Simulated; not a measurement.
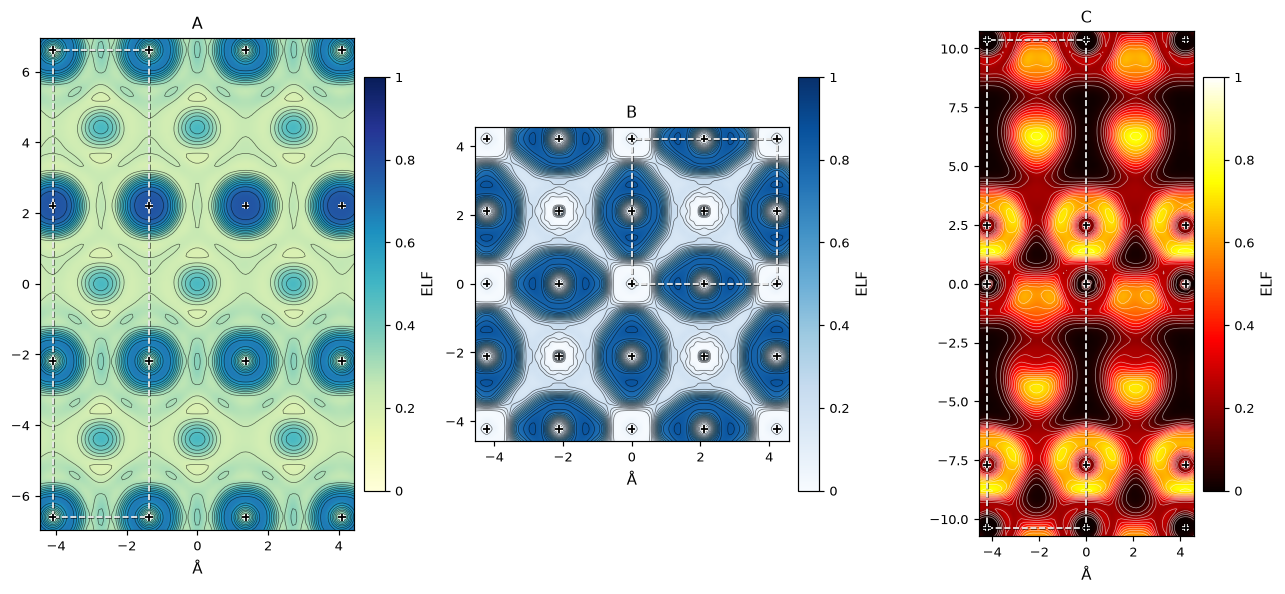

The ELF of 3 systems, each on a plane through atoms (crosses mark nuclei in the plane).

Computed with DFT PBE, scalar-relativistic, plane waves, PAW.

System 1: InGaAs2, the (100) plane of the conventional cell. Space group R3m; a structure taken from a database or generated by program, which may or may not match a known phase.

System 2: AlGa3N4, the (010) plane of the conventional cell. Space group Pm-3m; a structure taken from a database or generated by program, which may or may not match a known phase.

```yaml
crystal:
  lattice:
    - [4.22293, 0.00000, 0.00000]
    - [0.00000, 4.22293, 0.00000]
    - [0.00000, 0.00000, 4.22293]
  atoms:
    - { symbol: Al, position: [0.50000, 0.50000, 0.50000] }
    - { symbol: Ga, position: [0.00000, 0.50000, 0.00000] }
    - { symbol: Ga, position: [0.00000, 0.00000, 0.50000] }
    - { symbol: Ga, position: [0.50000, 0.00000, 0.00000] }
    - { symbol: N, position: [0.50000, 0.00000, 0.50000] }
    - { symbol: N, position: [0.00000, 0.00000, 0.00000] }
    - { symbol: N, position: [0.50000, 0.50000, 0.00000] }
    - { symbol: N, position: [0.00000, 0.50000, 0.50000] }
```

System 3: IrRh2, the (010) plane of the conventional cell. Space group P-6m2; a structure taken from a database or generated by program, which may or may not match a known phase; computed without spin polarisation.

```cif
data_structure
_symmetry_space_group_name_H-M 'P 1'
_symmetry_Int_Tables_number 1
_cell_length_a 2.7314
_cell_length_b 2.7314
_cell_length_c 13.2257
_cell_angle_alpha 90.000
_cell_angle_beta 90.000
_cell_angle_gamma 120.000
_cell_volume 85.45
loop_
_atom_site_label
_atom_site_type_symbol
_atom_site_fract_x
_atom_site_fract_y
_atom_site_fract_z
_atom_site_occupancy
Ir1 Ir 0.66667 0.33333 0.33271 1
Ir2 Ir 0.66667 0.33333 0.66729 1
Rh1 Rh 0.66667 0.33333 0.00000 1
Rh2 Rh 0.33333 0.66667 0.83318 1
Rh3 Rh 0.33333 0.66667 0.16682 1
Rh4 Rh 0.33333 0.66667 0.50000 1
```

**Which map belongs to which system?**

Panel A is system 3, IrRh2: the plane holds Ir and Rh. Rh–Rh (2.73 Å): the ELF is about 0.25 at the midpoint: no shared electron pair shows on this line. Panel B is system 2, AlGa3N4: the plane holds Al, Ga and N. Al–N (2.11 Å): the ELF peaks at about 0.85 in the valence shell of N, 0.8 Å from its nucleus, and is about 0.80 at the midpoint. Panel C is system 1, InGaAs2: the plane holds In, Ga and As. Ga–As (2.48 Å): the ELF peaks at about 0.75 between the atoms.

Timing: 3 timed runs behind this (PBE cell relaxation; inputs of 4 to 8 atoms) needed 19 s to 6.7 min of wall time each, on one thread of Arm Neoverse V2 or Intel Xeon Platinum 8259CL (Skylake/Cascade Lake). Launch command: `dft run input.yaml --threads 1 --pin off --max-ram 2560MiB --backend cpu --events-out ev --progress --plain --runs-dir out`. The hosts were shared, so the times are rough. The program was a development build.
